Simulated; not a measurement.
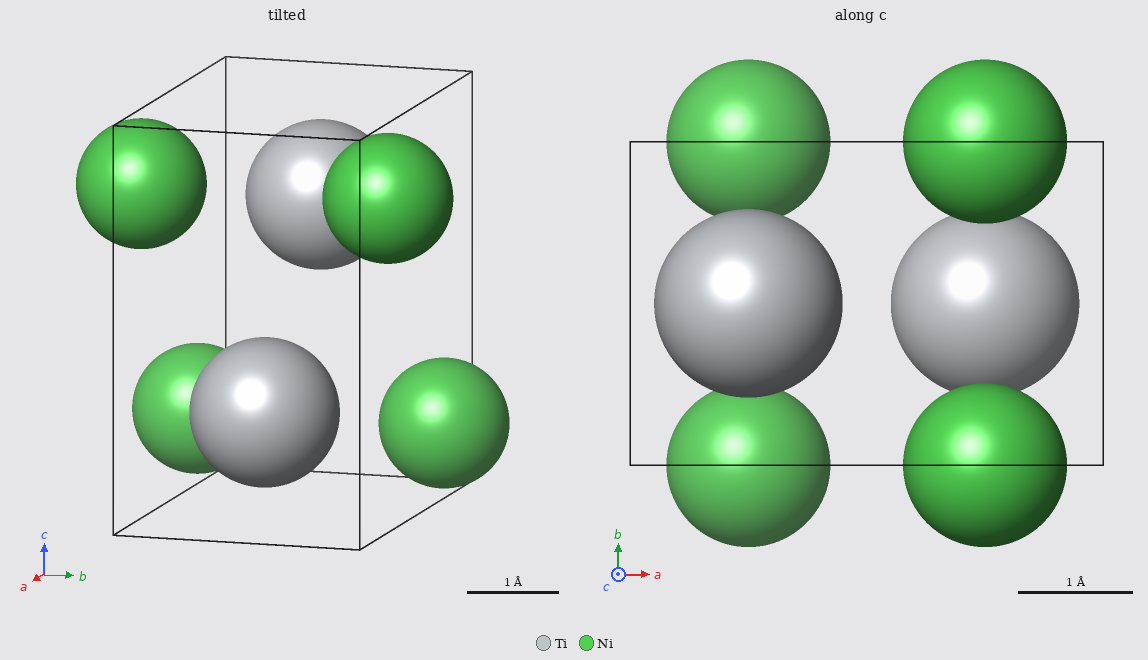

A spheres-only rendering, viewed slightly off an axis and along the c axis. Thin lines show the conventional unit cell, with boundary atoms drawn in all their periodic places. Cell: a = 4.17 Å, b = 2.85 Å, c = 4.60 Å, α = 90.00°, β = 90.00°, γ = 90.00°.

Origin of the cell: a structure listed in the Materials Project. Earlier steps of the study may have refined or changed the cell and positions. It was the input of a calculation with the program.

Q: What is this?

A: Chemical formula TiNi. The symmetry is that of Pmma (No. 51), on a primitive orthorhombic lattice. In the cell are 2 Ti, 2 Ni, which makes 2 formula units.

All computed values are from DFT LDA, scalar-relativistic, plane waves, PAW. Settings: wavefunction cutoff 420 eV, the zone sampled with 12×16×10 points, Gaussian smearing of 0.1 eV, no spin polarisation (a spin-restricted run, not always the ground state).

Q: What is the band gap, if any?

A: No gap: in this calculation bands cross the Fermi level.

Q: How are the electrons shared out in a Bader analysis?

A: Ti +1.10 e; Ni -1.10 e.

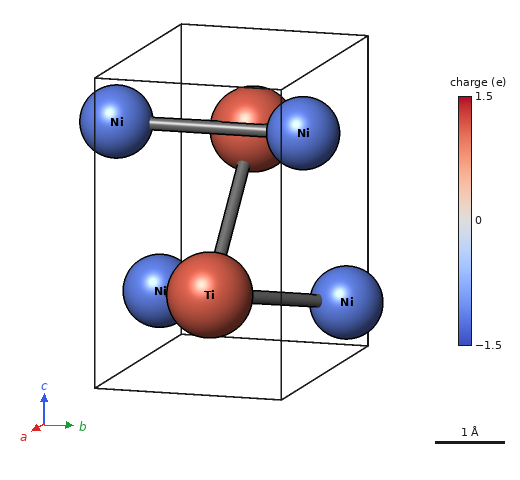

The atoms coloured by those charges. The run's cell of 4 atoms is drawn.

Q: Can this geometry be taken as optimised?

A: No. The largest force is 0.20 eV/Å, on Ti. The pressure is -12.1 GPa, so the cell would contract.

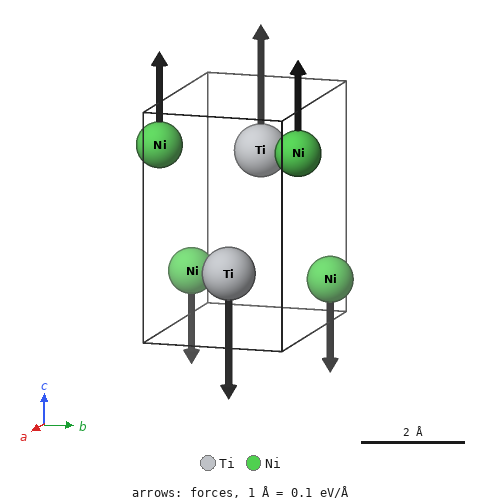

The forces as arrows. The run's cell of 4 atoms is drawn.

The LDA single point behind this (4 atoms in its input) took 1.9 min of wall time on one thread of Arm Neoverse V2, with a peak memory of 1 GiB. Command: `dft run input.yaml --threads 1 --pin off --max-ram 2560MiB --backend cpu --events-out ev --progress --plain --runs-dir out`. The host was shared, so the time is rough. The program was a development build.
